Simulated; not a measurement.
# Single-point calculation, with input and output: ScRh3B

ScRh3B (5 atoms in the cell), computed with DFT LDA, scalar-relativistic, plane waves, PAW, spin-polarised.

The structure derives from a Materials Project entry. It belongs to a series of runs on one base structure; here: input drawn at random.

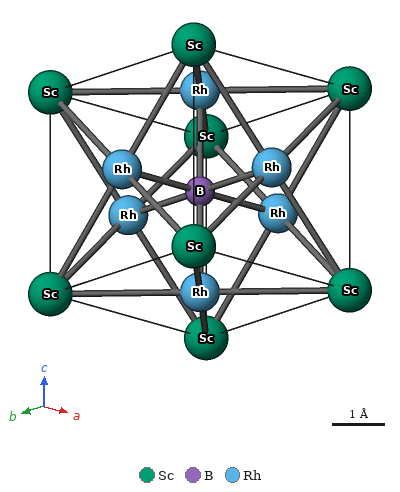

The structure as given in the input (ball-and-stick view of the cell of the calculation, seen at an oblique angle).

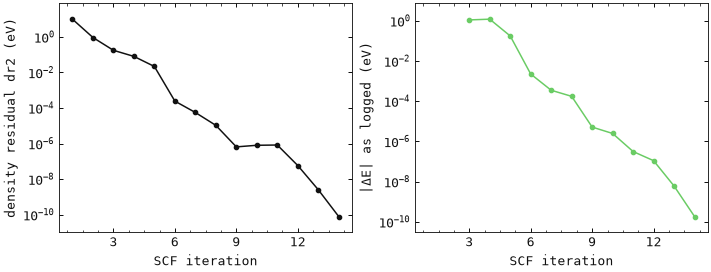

Convergence of the self-consistent field: density residual dr2 and size of the energy change against the SCF iteration. The residual falls almost steadily, with no more than small rises.

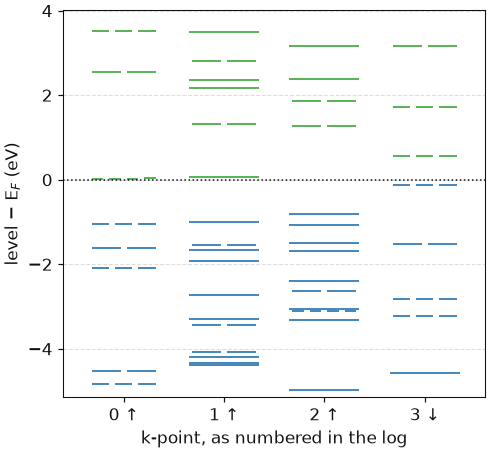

Kohn–Sham levels near the Fermi level (dotted) at the few k-points that the log prints; levels within 0.02 eV of each other stand side by side. The system is metallic on the full mesh.

These pictures come from the run below.

Input
```yaml
crystal:
  lattice:
    - [4.09667077, 0.0, 0.0]
    - [0.0, 4.09667077, 0.0]
    - [0.0, 0.0, 4.09667077]
  atoms:
    - { symbol: Sc, position: [0.0, 0.0, 0.0] }
    - { symbol: B, position: [0.5, 0.5, 0.5] }
    - { symbol: Rh, position: [0.0, 0.5, 0.5] }
    - { symbol: Rh, position: [0.5, 0.0, 0.5] }
    - { symbol: Rh, position: [0.5, 0.5, 0.0] }
basis:
  ecutwfc: 280
  ecutrho_ratio: 4
kpoints:
  mp_grid: { grid: [2, 2, 2] }
hamiltonian:
  xc: lda
scf:
  occupations: { method: fermi_dirac, width: 0.36 }
  mixing: { ndim: 4, q_tf: 0.75 }
  initial_density: { chi_scale: 0, normalization: atom }
  max_iter: 62
output:
  forces: true
  stress: true
  eigenvalues: true
magnetization:
  spin_polarized: true
  initial_magnetization: 3.0
```

Run as:
```bash
dft run input.yaml --threads 1 --pin off --max-ram 1331MiB --backend cpu --events-out ev --progress --plain --runs-dir out
```

The program's output
```
Warning: basis.ecutwfc = 280 eV is below the records' recommended 420 eV, and the density's cutoff is lower with it unless basis.ecutrho_ratio is high enough to keep the records' density cutoff: compare with a run at a higher cutoff
Warning: basis.ecutrho_ratio = 4 (ecutrho = 1120 eV) is below the records' recommended 1680 eV
band count auto-derived: 44 (N_el = 65.0; filled up to band 33; 41 by the electrons, moments and atoms)
Engine: dft, x86_64-unknown-linux-gnu
Pseudopotentials: kind: paw
Pseudopotential: Sc, paw, valence charge 11, recommended cutoff 420 eV (normal), Sc.paw
Pseudopotential: B, paw, valence charge 3, recommended cutoff 420 eV (normal), B.paw
Pseudopotential: Rh, paw, valence charge 17, recommended cutoff 420 eV (normal), Rh.paw
Functional definition: SPW92
  exchange = slater_x
  correlation = pw_c
Crystal: 5 atoms, lattice volume = 68.753 Å³
Basis set: ecut = 280 eV, 739 PW (Γ)
Bands: 44, of which v1, the nominal top of the filled ones, is band 33 counted from 1 (32 counted from 0)
Symmetry: 48 space group operations
Space group: Pm-3m (ITA 221), of the structure as read, at distance tolerance 4.1e-5 Å
Magnetic group: BNS 221.92 (UNI 1594), of the structure as read, at distance tolerance 4.1e-5 Å
k-points: 4 of 8
Non-local potential: Sc, projectors of the file, l = 0: 3, l = 1: 2, l = 2: 3, l = 3: 1
Non-local potential: B, projectors of the file, l = 0: 2, l = 1: 2, l = 2: 1
Non-local potential: Rh, projectors of the file, l = 0: 3, l = 1: 2, l = 2: 2, l = 3: 1
PAW form: soft (Blöchl's): semilocal exchange-correlation on the pseudo side does not see the compensation charge
PAW frozen core: Sc, regenerated for the run's functional, and the local potential with it (the file was generated under x = pbe(κ = 0.804, μ = 0.2195149727645171), c = pbe(β = 0.06672455060314922))
PAW frozen core: B, regenerated for the run's functional, and the local potential with it (the file was generated under x = pbe(κ = 0.804, μ = 0.2195149727645171), c = pbe(β = 0.06672455060314922))
PAW frozen core: Rh, regenerated for the run's functional, and the local potential with it (the file was generated under x = pbe(κ = 0.804, μ = 0.2195149727645171), c = pbe(β = 0.06672455060314922))
PAW one-centre angular grid: Sc, 590 points (default); XC on 64 Gauss nodes
PAW one-centre angular grid: B, 110 points (default); XC on 64 Gauss nodes
PAW one-centre angular grid: Rh, 590 points (default); XC on 64 Gauss nodes
Initial density: superposition of atomic densities (neutral atoms: chi_scale 0, normalization atom)
Starting moments: Σ|m| = 3 μB on 5 of 5 sites
Initial wavefunctions: pseudopotential atomic-orbital guess
Functional: x = slater, c = lda
SCF iter   1: F=—  HF=-21074.926239 eV  |F-HF|=—  |Δ(HF+E_count)|=         —  Δρ=7.20e-2 (↑4.60e-2 ↓7.20e-2)  dr2=1.00e1  dr2_m=2.48e-1  M=3.000 μB ∫|m|=3.001 μB  β_m=0.30  ethr=3.10e-3  ⟨swp⟩=5.4  Hψ=1075  notcnv=0
Mixer restart at iter 1: flushing history
preconditioner: auto → none  [metal: Δε(μ)=0.339 eV  Ē_g=7.545 eV  σ=0.360 eV  W_gap=0.22  n_scr=0 (ndim 4)  ℏωp=25.7 eV  f_vac=0.000  D(μ)=3.67/eV (n_scr^D=32)]
SCF iter   2: F=—  HF=-21074.021181 eV  |F-HF|=—  |Δ(HF+E_count)|=         —  Δρ=4.12e-2 (↑4.12e-2 ↓3.40e-2)  dr2=9.30e-1  dr2_m=6.83e-1  M=0.212 μB ∫|m|=0.213 μB  β_m=0.30  ethr=3.10e-3  ⟨swp⟩=2.0  Hψ=744  notcnv=0
Mixer restart at iter 2: flushing history
SCF iter   3: F=—  HF=-21075.130387 eV  |F-HF|=—  |Δ(HF+E_count)|=    1.11e0  Δρ=2.74e-2 (↑2.74e-2 ↓2.42e-2)  dr2=1.77e-1  dr2_m=3.51e-1  M=0.155 μB ∫|m|=0.156 μB  β_m=0.49  ethr=1.43e-3  ⟨swp⟩=2.0  Hψ=476  notcnv=0
SCF iter   4: F=—  HF=-21076.342959 eV  |F-HF|=—  |Δ(HF+E_count)|=    1.21e0  Δρ=9.78e-3 (↑6.40e-3 ↓9.78e-3)  dr2=8.05e-2  dr2_m=3.22e-2  M=0.048 μB ∫|m|=0.049 μB  β_m=0.52  ethr=2.72e-4  ⟨swp⟩=2.1  Hψ=534  notcnv=0
SCF iter   5: F=—  HF=-21076.520437 eV  |F-HF|=—  |Δ(HF+E_count)|=   1.77e-1  Δρ=3.30e-3 (↑3.30e-3 ↓2.08e-3)  dr2=2.18e-2  dr2_m=8.79e-4  M=0.011 μB ∫|m|=0.012 μB  β_m=0.46  ethr=1.24e-4  ⟨swp⟩=2.1  Hψ=563  notcnv=0
SCF iter   6: F=—  HF=-21076.522694 eV  |F-HF|=—  |Δ(HF+E_count)|=   2.26e-3  Δρ=5.68e-4 (↑5.42e-4 ↓5.68e-4)  dr2=2.45e-4  dr2_m=2.70e-5  M=0.003 μB ∫|m|=0.003 μB  β_m=0.50  ethr=3.35e-5  ⟨swp⟩=2.2  Hψ=527  notcnv=0
SCF iter   7: F=—  HF=-21076.523045 eV  |F-HF|=—  |Δ(HF+E_count)|=   3.51e-4  Δρ=2.58e-4 (↑2.58e-4 ↓2.57e-4)  dr2=5.61e-5  dr2_m=6.67e-6  M=0.001 μB ∫|m|=0.002 μB  β_m=0.62  ethr=3.76e-7  ⟨swp⟩=2.0  Hψ=427  notcnv=0
SCF iter   8: F=—  HF=-21076.523220 eV  |F-HF|=—  |Δ(HF+E_count)|=   1.75e-4  Δρ=6.52e-5 (↑5.49e-5 ↓6.52e-5)  dr2=1.06e-5  dr2_m=6.70e-7  M=-0.000 μB ∫|m|=0.000 μB  β_m=0.59  ethr=8.64e-8  ⟨swp⟩=2.0  Hψ=542  notcnv=0
SCF iter   9: F=—  HF=-21076.523225 eV  |F-HF|=—  |Δ(HF+E_count)|=   5.17e-6  Δρ=3.20e-5 (↑2.30e-5 ↓3.20e-5)  dr2=6.52e-7  dr2_m=2.19e-7  M=-0.000 μB ∫|m|=0.000 μB  β_m=0.79  ethr=1.64e-8  ⟨swp⟩=2.0  Hψ=509  notcnv=0
SCF iter  10: F=—  HF=-21076.523227 eV  |F-HF|=—  |Δ(HF+E_count)|=   2.48e-6  Δρ=1.75e-5 (↑1.07e-5 ↓1.75e-5)  dr2=8.02e-7  dr2_m=1.86e-8  M=-0.000 μB ∫|m|=0.000 μB  β_m=0.76  ethr=1.00e-9  ⟨swp⟩=2.4  Hψ=582  notcnv=0
SCF iter  11: F=—  HF=-21076.523228 eV  |F-HF|=—  |Δ(HF+E_count)|=   3.13e-7  Δρ=1.55e-5 (↑1.55e-5 ↓1.52e-5)  dr2=8.30e-7  dr2_m=5.27e-10  M=-0.000 μB ∫|m|=0.000 μB  β_m=0.55  ethr=1.00e-9  ⟨swp⟩=2.0  Hψ=639  notcnv=0
SCF iter  12: F=—  HF=-21076.523227 eV  |F-HF|=—  |Δ(HF+E_count)|=   1.10e-7  Δρ=4.35e-6 (↑4.35e-6 ↓3.81e-6)  dr2=5.81e-8  dr2_m=2.18e-10  M=-0.000 μB ∫|m|=0.000 μB  β_m=0.69  ethr=1.00e-9  ⟨swp⟩=2.0  Hψ=452  notcnv=0
SCF iter  13: F=—  HF=-21076.523227 eV  |F-HF|=—  |Δ(HF+E_count)|=   6.01e-9  Δρ=1.00e-6 (↑1.00e-6 ↓7.92e-7)  dr2=2.53e-9  dr2_m=2.58e-11  M=-0.000 μB ∫|m|=0.000 μB  β_m=0.65  ethr=8.93e-11  ⟨swp⟩=2.2  Hψ=517  notcnv=0
SCF iter  14: F=-21076.523227 eV  HF=-21076.523227 eV  |F-HF|=6.55e-11  |Δ(HF+E_count)|=  1.82e-10  Δρ=2.10e-7 (↑2.10e-7 ↓1.71e-7)  dr2=7.81e-11  dr2_m=3.97e-12  M=-0.000 μB ∫|m|=0.000 μB  ethr=3.90e-12  ⟨swp⟩=1.0  Hψ=886  notcnv=0
SCF 1 converged in 14 iterations: F = -21076.523227 eV  dr2 = 7.81e-11
  greatest PAW one-centre occupation: 1.001 electrons in one spin orbital (limit 2), on the Rh atom at site 3 (counted from 0), in its partial waves of l = 1
WARN: the starting moments were not kept: the SCF closed with an absolute magnetisation of 2.2e-6 μB, where they sum to 3 μB in size (5 sites). That is at most 0.1 of that sum. Measured as dr2_m measures the in/out step, that magnetisation stands 1.0e-12 eV from none, at or under the dr2_threshold of 1.0e-7 eV: it is no larger than a step whose dr2_m would equal this threshold. The system may hold no moment; this SCF shows only that its start led to no more than that. To try another start: raise the starting moments (crystal.atoms[].spin, magnetization.per_species, magnetization.initial_magnetization, or on a non-collinear deck that types none of these the spinor_matrix: blocks that start its atoms; where the total moment is fixed, keep their sum and leave initial_magnetization as it is; typed ones take the place of any that the run laid by itself, positive ones on a crystal's lanthanoids without a Hubbard term where scf.initial_density.shell_occupations: [] is typed) or, if the notice of its spin-set hold's release reads "site moments contracting" or "site moments show no strong build", lengthen the hold (scf.mixing.spin_hold: { on: { confirm: 4 } }). Each may lead to a state that holds a moment. A second SCF, from the converged charge density, with the starting moments and any scf.initial_density.shell_occupations laid on it anew, would have followed, and was not run: the deck does not ask for one (magnetization.retry_lost_moments is false, the default). To let it run, set magnetization.retry_lost_moments: true and run the deck again, where that key's refused combinations let it; where memory then withholds it, that run's warning says so.
SCF converged after 14 iterations
Magnetization: -0.0000 μB (32.5000 up, 32.5000 down)
Absolute magnetization: 0.0000 μB (∫|ρ↑−ρ↓|, with the PAW one-centre terms)
Spin contamination: 0.0000 ħ² per cell (⟨S²⟩ above its minimum at these occupations)
Per-site moments (μB) at R_I (Å): [(1.1134422693685087e-7, 1.1949232687242326), (-1.376969493527824e-8, 0.8449383463125001), (-5.506312531851169e-7, 0.8449383463125001), (-5.50631253288128e-7, 0.8449383463125001), (-5.506312533490926e-7, 0.8449383463125001)]
Free energy (F): -21076.523227 eV
Harris-Foulkes:  -21076.523227 eV  (|F-HF|=6.55e-11)
Internal energy: -21075.216806 eV  (E = F + TS)
E sigma→0 (E₀):  -21075.870017 eV
Entropy (-TS):   -1.306422 eV (-261.284 meV/atom)
Fermi energy:    17.499300 eV
--- Per-component energies (eV) ---
  E_band       = -549.625469
  E_kinetic    = 2049.456596
  E_local      = -6342.236928  (includes V_loc(G=0)·N_el)
  E_nonlocal   = 1165.411240
  E_hartree    = 2262.788560
  E_xc         = -801.907966
  E_vxc        = -1007.647815  (∫ρ·V_xc dr)
  E_paw        = -11370.914871  (= ΣΔE_a)
  E_vpaw       = -940.192018  (= ΣTr[D̂ρ^β])
  E_aug_tail   = 0.006708  (compensation charges beyond the density's cutoff)
  E_ewald      = -8040.038347
  E_core_change = 2.218204  (= ΣΔE_core)
  E_smearing   = -1.306422  (= −TS)
  E_closure    = 0.000000  (closes the sum)
  Σ components = -21076.523227   (vs F -21076.523227, Δ=0.00e0)
--- Forces (eV/Å), atoms counted from 1 ---
  atom   1  Sc     0.00000000     0.00000000     0.00000000
  atom   2  B      0.00000000    -0.00000000    -0.00000000
  atom   3  Rh     0.00000000     0.00000000    -0.00000000
  atom   4  Rh     0.00000000     0.00000000     0.00000000
  atom   5  Rh     0.00000000    -0.00000000     0.00000000
  max |Σ_I F_I| component: 8.45e-27 eV/Å
--- Stress (GPa, compression-positive) ---
       -6.795598       0.000000      -0.000000
        0.000000      -6.795598       0.000000
       -0.000000       0.000000      -6.795598
  P = ⅓ Tr σ = -6.7956 GPa (-67.956 kbar)
--- Band table (eV; the first three rows and the last of 8) ---
  k-point 0 ↑: bands = ["-61.1379", "-61.0937", "-61.0937", "-31.6728", "-29.3868", "-29.3868", "-29.3868", "-28.8311", "-28.8311", "-28.8311", "-28.8273", "-28.8273", "-28.8273", "-10.5334", "-10.5334", "-10.5334", "6.8030", "11.5559", "12.6580", "12.6580", "12.6580", "12.9634", "12.9634", "15.4101", "15.4101", "15.4101", "15.8750", "15.8750", "16.4430", "16.4430", "16.4430", "17.5094", "17.5094", "17.5094", "17.5278", "20.0581", "20.0581", "21.0242", "21.0242", "21.0242", "24.0580", "24.0580", "24.0580", "25.8729"]
  k-point 1 ↑: bands = ["-61.1223", "-61.1068", "-61.0908", "-31.6761", "-29.3593", "-29.3593", "-29.3465", "-28.8542", "-28.8333", "-28.8333", "-28.8195", "-28.8195", "-28.8123", "-10.5596", "-10.5312", "-10.5312", "7.9835", "11.8276", "13.1059", "13.1555", "13.2934", "13.4114", "13.4114", "14.0727", "14.0727", "14.2134", "14.7812", "15.5820", "15.8416", "15.9553", "15.9553", "16.4892", "17.5649", "18.8175", "18.8175", "19.6674", "19.8619", "20.2987", "20.2987", "20.9877", "24.8014", "24.9857", "25.1319", "25.5749"]
  k-point 2 ↑: bands = ["-61.1074", "-61.1074", "-61.1071", "-31.6754", "-29.4670", "-29.3509", "-29.2283", "-28.9372", "-28.8388", "-28.8388", "-28.8387", "-28.8387", "-28.7317", "-10.5521", "-10.5521", "-10.5387", "9.3513", "11.1291", "11.1291", "12.5206", "14.1913", "14.3882", "14.3882", "14.3969", "14.3969", "14.4379", "14.8662", "14.8662", "15.1052", "15.8005", "15.9912", "16.4207", "16.6811", "18.7792", "18.7792", "19.3687", "19.3687", "19.8788", "20.6552", "21.5506", "21.7405", "25.9743", "26.0602", "26.0602"]
  k-point 3 ↓: bands = ["-61.1077", "-61.1077", "-61.1077", "-31.6702", "-29.5778", "-29.2356", "-29.2356", "-28.9428", "-28.9428", "-28.9428", "-28.7392", "-28.7392", "-28.7392", "-10.5456", "-10.5456", "-10.5456", "10.4334", "10.4334", "10.4334", "11.4579", "12.9284", "14.2677", "14.2677", "14.2677", "14.6679", "14.6679", "14.6679", "15.9752", "15.9752", "17.3632", "17.3632", "17.3632", "18.0641", "18.0641", "18.0641", "19.2151", "19.2151", "19.2151", "20.6674", "20.6674", "23.0866", "23.0866", "23.0866", "25.8725"]
```

Key numbers

| quantity | value |
| --- | --- |
| outcome | converged |
| space group (tolerance 0.01 Å) | Pm-3m (221) |
| electrons treated | 65 |
| free energy | −21076.5232 eV |
| Fermi energy | 17.499 eV |
| gap on the k-point mesh | none (metallic) |
| net moment of the cell | 0.00 μB |
| integrated absolute moment | 0.00 μB |
| pressure | −6.80 GPa |
| largest force (length of the vector) | under 0.001 eV/Å |
| hardware | 1 thread of an x86-64 CPU, shared host |
| wall time | 7.2 s (CPU time 4.6 s; the host was busy) |
| peak memory | 0.34 GiB |

Remarks

The k-point mesh is coarse (a preliminary or cheap run), so energies and forces are approximate. The program warns: the cutoff is below the recommended one; some starting moments were not kept.
